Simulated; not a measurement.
## Two runs on Li$_{4}$NCl

System: Li$_{4}$NCl (R-3m, 6 atoms in the cell).
Method of the first run: Kohn-Sham DFT of a periodic cell, PBE, built-in PAW, no spin polarisation.

The structure derives from a Materials Project entry. Text and figures count atoms from 1; the logs count them from 0 in places.

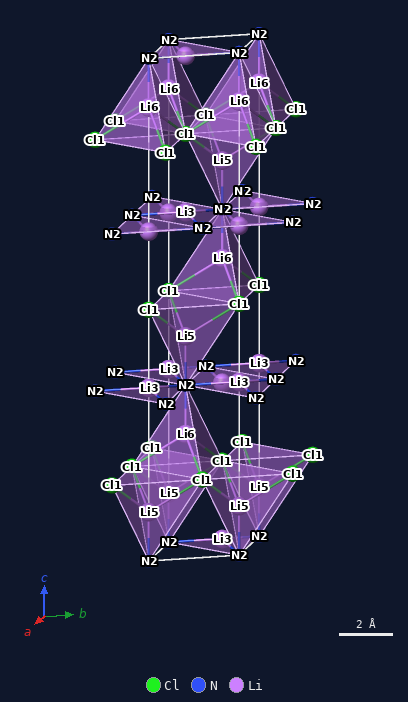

Fig. 1: The structure as given in the input (polyhedral view of the cell 3 times as large as that of the calculation, set on its symmetry axes, seen slightly off an axis; polyhedra are completed across the faces of the cell; atoms are numbered from 1 in the order of the input).

**Input file, the first run**
```yaml
crystal:
  lattice:
    - [1.8106431155, 1.0453752901, 6.5256413526]
    - [-1.8106431155, 1.0453752901, 6.5256413526]
    - [0.0, -2.0907505803, 6.5256413526]
  atoms:
    - { symbol: Cl, position: [0.5, 0.5, 0.5] }
    - { symbol: "N", position: [0.0, 0.0, 0.0] }
    - { symbol: Li, position: [0.34445453, 0.34445453, 0.34445453] }
    - { symbol: Li, position: [0.65554547, 0.65554547, 0.65554547] }
    - { symbol: Li, position: [0.0974799, 0.0974799, 0.0974799] }
    - { symbol: Li, position: [0.9025201, 0.9025201, 0.9025201] }
hamiltonian:
  xc: pbe
  pseudopotentials: { kind: paw }
kpoints:
  mp_grid: { grid: [9, 9, 9] }
scf:
  occupations: { method: fermi_dirac, width: 0.05 }
output:
  forces: true
  stress: true
  eigenvalues: true
  write_density: true
  write_potential: true
  elf: true
  volumetric_format: npy
```

Command:
```bash
dft run input.yaml --threads 2 --pin off --max-ram 5120MiB --backend cpu --events-out ev --progress --plain --runs-dir out
```

Hardware: 2 threads of Intel Xeon @ 2.70GHz, 189 GiB of memory available, shared host.

**Output, shortened to warnings, some set-up lines, iterations and results (the first run)**
```
Basis set: ecut = 420 eV, 1437 PW (Γ), FFT grids on a1−a2, a2, −a2+a3, exchange–correlation on 50×96×50 points (8 copies of the dense FFT grid, shifted against one another)
Symmetry: 12 space group operations
k-points: 85 of 729
Initial density: superposition of atomic densities (neutral atoms: chi_scale 0, normalization atom), corrected by the library's trained network
[...]
SCF iter   1: F=—  HF=-2287.502227 eV  |F-HF|=—  |Δ(HF+E_count)|=         —  Δρ=1.11e-3  dr2=2.15e-3  ethr=1.77e-3  ⟨swp⟩=6.1  Hψ=7845  notcnv=0  defer=19
SCF iter   2: F=—  HF=-2287.501417 eV  |F-HF|=—  |Δ(HF+E_count)|=   8.10e-4  Δρ=4.70e-4  dr2=3.86e-4  ethr=8.97e-6  ⟨swp⟩=1.6  Hψ=2386  notcnv=0  defer=19
SCF iter   3: F=—  HF=-2287.501471 eV  |F-HF|=—  |Δ(HF+E_count)|=   5.42e-5  Δρ=1.83e-4  dr2=2.47e-5  ethr=1.61e-6  ⟨swp⟩=2.0  Hψ=1888  notcnv=0  defer=19
SCF iter   4: F=—  HF=-2287.501561 eV  |F-HF|=—  |Δ(HF+E_count)|=   8.94e-5  Δρ=5.26e-5  dr2=1.91e-6  ethr=1.03e-7  ⟨swp⟩=2.1  Hψ=1913  notcnv=0  defer=19
SCF iter   5: F=—  HF=-2287.501561 eV  |F-HF|=—  |Δ(HF+E_count)|=   5.47e-7  Δρ=1.35e-5  dr2=1.44e-7  ethr=7.98e-9  ⟨swp⟩=2.0  Hψ=1961  notcnv=0  defer=19
SCF iter   6: F=-2287.501561 eV  HF=-2287.501561 eV  |F-HF|=1.06e-8  |Δ(HF+E_count)|=   4.58e-8  Δρ=4.13e-6  dr2=1.41e-8  ethr=4.17e-10  ⟨swp⟩=11.4  Hψ=8704  notcnv=0
SCF 1 converged in 6 iterations: F = -2287.501561 eV  dr2 = 1.41e-8
SCF converged after 6 iterations
Free energy (F): -2287.501561 eV
Harris-Foulkes:  -2287.501561 eV  (|F-HF|=1.06e-8)
Internal energy: -2287.501561 eV  (E = F + TS)
E sigma→0 (E₀):  -2287.501561 eV
Fermi energy:    5.127833 eV
--- Per-component energies (eV) ---
  E_band       = -355.189171
  E_kinetic    = 382.535315
  E_local      = -953.987728  (includes V_loc(G=0)·N_el)
  E_nonlocal   = -58.497176
  E_hartree    = 299.107970
  E_xc         = -212.802265
  E_vxc        = -257.227733  (∫ρ·V_xc dr)
  E_paw        = -870.386240  (= ΣΔE_a)
  E_vpaw       = -66.230563  (= ΣTr[D̂ρ^β])
  E_aug_tail   = 0.000195  (compensation charges beyond the density's cutoff)
  E_ewald      = -873.471633
  E_smearing   = -0.000000  (= −TS)
  E_closure    = 0.000000  (closes the sum)
  Σ components = -2287.501561   (vs F -2287.501561, Δ=0.00e0)
--- Forces (eV/Å), atoms counted from 1 ---
  atom   1  Cl     0.00000000     0.00000000    -0.00000000
  atom   2  N      0.00000000     0.00000000     0.00000000
  atom   3  Li     0.00000000    -0.00000000     0.01282521
  atom   4  Li     0.00000000     0.00000000    -0.01282521
  atom   5  Li     0.00000000     0.00000000    -0.07780336
  atom   6  Li     0.00000000    -0.00000000     0.07780336
  max |Σ_I F_I| component: 1.39e-17 eV/Å
--- Stress (GPa, compression-positive) ---
        1.226485       0.000000      -0.000000
        0.000000       1.226485       0.000000
        0.000000       0.000000       1.149848
  P = ⅓ Tr σ = 1.2009 GPa (12.009 kbar)
```

The input of the second run differs as follows (lines with − go, lines with + come):
```diff
-    - { symbol: Cl, position: [0.5, 0.5, 0.5] }
-    - { symbol: "N", position: [0.0, 0.0, 0.0] }
-    - { symbol: Li, position: [0.34445453, 0.34445453, 0.34445453] }
-    - { symbol: Li, position: [0.65554547, 0.65554547, 0.65554547] }
-    - { symbol: Li, position: [0.0974799, 0.0974799, 0.0974799] }
-    - { symbol: Li, position: [0.9025201, 0.9025201, 0.9025201] }
+    - { symbol: Cl, position: [0.501498, 0.490186, 0.498173] }
+    - { symbol: "N", position: [-0.008848, -0.000191, 0.011426] }
+    - { symbol: Li, position: [0.320738, 0.345742, 0.367903] }
+    - { symbol: Li, position: [0.654256, 0.644705, 0.668285] }
+    - { symbol: Li, position: [0.097687, 0.102635, 0.091674] }
+    - { symbol: Li, position: [0.916838, 0.88656, 0.904582] }
-  write_density: true
-  write_potential: true
-  elf: true
-  volumetric_format: npy
```

What does this change do to the results?

With the same functional and potentials, the second run lies 4.5 meV per atom higher. The gap on the mesh goes from 1.93 to 1.82 eV. The largest force goes from 0.078 to 0.389 eV/Å. The number of SCF iterations is the same. The irreducible k-points go from 85 to 365. On the same kind of shared host the second run took about 4.3 times as long.

**Output, shortened to warnings, some set-up lines, iterations and results (the second run)**
```
Basis set: ecut = 420 eV, 1437 PW (Γ), FFT grids on a1−a3, a2−a3, a3, exchange–correlation on 50×50×96 points (8 copies of the dense FFT grid, shifted against one another)
Symmetry: 1 space group operations
k-points: 365 of 729 (time reversal used)
Initial density: superposition of atomic densities (neutral atoms: chi_scale 0, normalization atom), corrected by the library's trained network
[...]
SCF iter   1: F=—  HF=-2287.474897 eV  |F-HF|=—  |Δ(HF+E_count)|=         —  Δρ=1.08e-3  dr2=1.87e-3  ethr=1.77e-3  ⟨swp⟩=6.1  Hψ=33752  notcnv=0  defer=71
SCF iter   2: F=—  HF=-2287.474237 eV  |F-HF|=—  |Δ(HF+E_count)|=   6.60e-4  Δρ=4.65e-4  dr2=3.37e-4  ethr=7.78e-6  ⟨swp⟩=1.5  Hψ=10190  notcnv=0  defer=75
SCF iter   3: F=—  HF=-2287.474311 eV  |F-HF|=—  |Δ(HF+E_count)|=   7.37e-5  Δρ=1.72e-4  dr2=2.14e-5  ethr=1.40e-6  ⟨swp⟩=2.0  Hψ=8127  notcnv=0
SCF iter   4: F=—  HF=-2287.474390 eV  |F-HF|=—  |Δ(HF+E_count)|=   7.91e-5  Δρ=4.91e-5  dr2=1.72e-6  ethr=8.90e-8  ⟨swp⟩=2.1  Hψ=8381  notcnv=0
SCF iter   5: F=—  HF=-2287.474391 eV  |F-HF|=—  |Δ(HF+E_count)|=   5.04e-7  Δρ=1.28e-5  dr2=1.68e-7  ethr=7.15e-9  ⟨swp⟩=2.0  Hψ=8519  notcnv=0
SCF iter   6: F=-2287.474391 eV  HF=-2287.474391 eV  |F-HF|=3.13e-8  |Δ(HF+E_count)|=   4.18e-8  Δρ=5.33e-6  dr2=3.98e-8  ethr=4.17e-10  ⟨swp⟩=6.0  Hψ=21105  notcnv=0
SCF 1 converged in 6 iterations: F = -2287.474391 eV  dr2 = 3.98e-8
SCF converged after 6 iterations
Free energy (F): -2287.474391 eV
Harris-Foulkes:  -2287.474391 eV  (|F-HF|=3.13e-8)
Internal energy: -2287.474391 eV  (E = F + TS)
E sigma→0 (E₀):  -2287.474391 eV
Fermi energy:    5.140258 eV
--- Per-component energies (eV) ---
  E_band       = -355.197530
  E_kinetic    = 382.603339
  E_local      = -955.835331  (includes V_loc(G=0)·N_el)
  E_nonlocal   = -58.481297
  E_hartree    = 299.997065
  E_xc         = -212.816748
  E_vxc        = -257.247244  (∫ρ·V_xc dr)
  E_paw        = -870.391373  (= ΣΔE_a)
  E_vpaw       = -66.233751  (= ΣTr[D̂ρ^β])
  E_aug_tail   = 0.000207  (compensation charges beyond the density's cutoff)
  E_ewald      = -872.550253
  E_smearing   = -0.000000  (= −TS)
  E_closure    = 0.000000  (closes the sum)
  Σ components = -2287.474391   (vs F -2287.474391, Δ=0.00e0)
--- Forces (eV/Å), atoms counted from 1 ---
  atom   1  Cl    -0.01992870     0.00429783     0.18937868
  atom   2  N      0.05198192    -0.05242873    -0.28524952
  atom   3  Li     0.29165708     0.25174139     0.05506338
  atom   4  Li    -0.25477980    -0.06846381     0.02264587
  atom   5  Li     0.01639835    -0.09766347    -0.04771798
  atom   6  Li    -0.08533082    -0.03747340     0.06626033
  max |Σ_I F_I| component: 3.81e-4 eV/Å
--- Stress (GPa, compression-positive) ---
        1.525926       0.616651       0.289799
        0.616653       1.097435       0.020578
        0.289797       0.020579       1.302890
  P = ⅓ Tr σ = 1.3088 GPa (13.088 kbar)
```

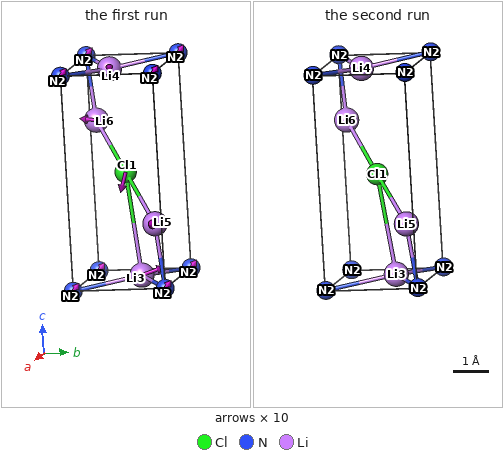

Fig. 2: The two input geometries at one scale (ball-and-stick view of the reduced cell, seen slightly off an axis). The pink arrows on the first give the shifts of the atoms relative to the cell, with their mean removed, magnified 10 times. Li3 moves most: 0.071 Å. Largest moves by element: Li 0.071 Å, Cl 0.064 Å, N 0.031 Å. (The mean shift of all atoms is removed.) The cell stays as it was. Among the contacts that change: Cl1–Li3 3.045 → 2.974 Å, Cl1–Li6 2.491 → 2.554 Å, Cl1–Li5 2.491 → 2.438 Å, N2–Li3 2.102 → 2.146 Å.

**The two runs side by side**

```tsv
quantity	the first run	the second run
outcome	converged	converged
free energy per atom (eV)	−381.2503	−381.2457
gap on the mesh (eV)	1.93	1.82
pressure (GPa)	1.20	1.31
largest force (eV/Å)	0.078	0.389
SCF iterations	6	6
irreducible k-points	85	365
plane waves at Γ	1437	1437
wall time (shared host)	6.2 s	27 s
```
